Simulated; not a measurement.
TiSi₂ (12 atoms in the cell, total charge +0.5), run with an electronic-structure code.

```
crystal:
  lattice:
    - [-3.5170496056, 0.0, 0.0]
    - [0.0, 0.0, -3.5556151837]
    - [-0.7034099211, -13.3482478428, 0.0]
  atoms:
    - { symbol: Ti, position: [-0.0795034517, 0.25, 0.3975172584] }
    - { symbol: Ti, position: [0.3204965483, 0.25, 0.8975172584] }
    - { symbol: Ti, position: [-0.1204965483, 0.75, 0.6024827416] }
    - { symbol: Ti, position: [0.4795034517, 0.75, 0.1024827416] }
    - { symbol: Si, position: [0.988002736, 0.25, 0.05998632] }
    - { symbol: Si, position: [0.388002736, 0.25, 0.55998632] }
    - { symbol: Si, position: [0.811997264, 0.75, 0.94001368] }
    - { symbol: Si, position: [0.411997264, 0.75, 0.44001368] }
    - { symbol: Si, position: [0.8500560394, 0.25, 0.7497198031] }
    - { symbol: Si, position: [0.4500560394, 0.25, 0.2497198031] }
    - { symbol: Si, position: [0.9499439606, 0.75, 0.2502801969] }
    - { symbol: Si, position: [0.3499439606, 0.75, 0.7502801969] }
basis:
  ecutwfc: 420
kpoints:
  mp_grid: { grid: [13, 13, 4] }
hamiltonian:
  xc: pbesol
scf:
  occupations: { method: gaussian, width: 0.15 }
  max_iter: 60
output:
  forces: true
  eigenvalues: true
  stress: true
total_charge: 0.5
```

Launched with:
```bash
dft run input.yaml --threads 2 --pin off --max-ram 5120MiB --backend cpu --events-out ev --progress --plain --runs-dir out
```

What does the convergence history look like?

Answer. The run converged; it took 8 iterations. The residual falls at every step. From the first spectrum the program read the system as a metal and chose the Kerker preconditioner. The input holds a fault (a charge that the system can't hold). The SCF closed all the same, which doesn't make the results meaningful for the real system.

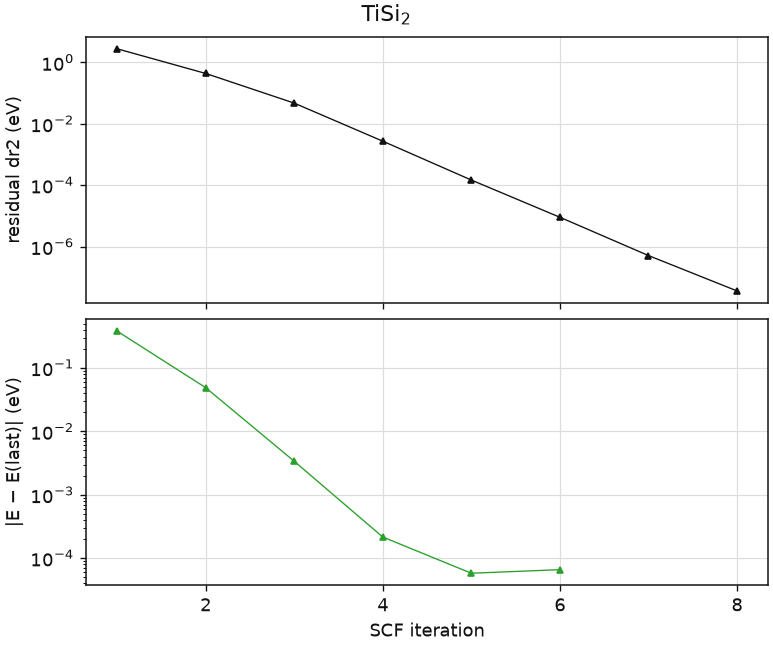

SCF iterations of a calculation: density residual dr2, distance of the Harris–Foulkes energy from its last value. Energy differences below 3 × 10⁻⁶ eV aren't drawn. The starting density is a sum of atomic densities corrected by a trained network.
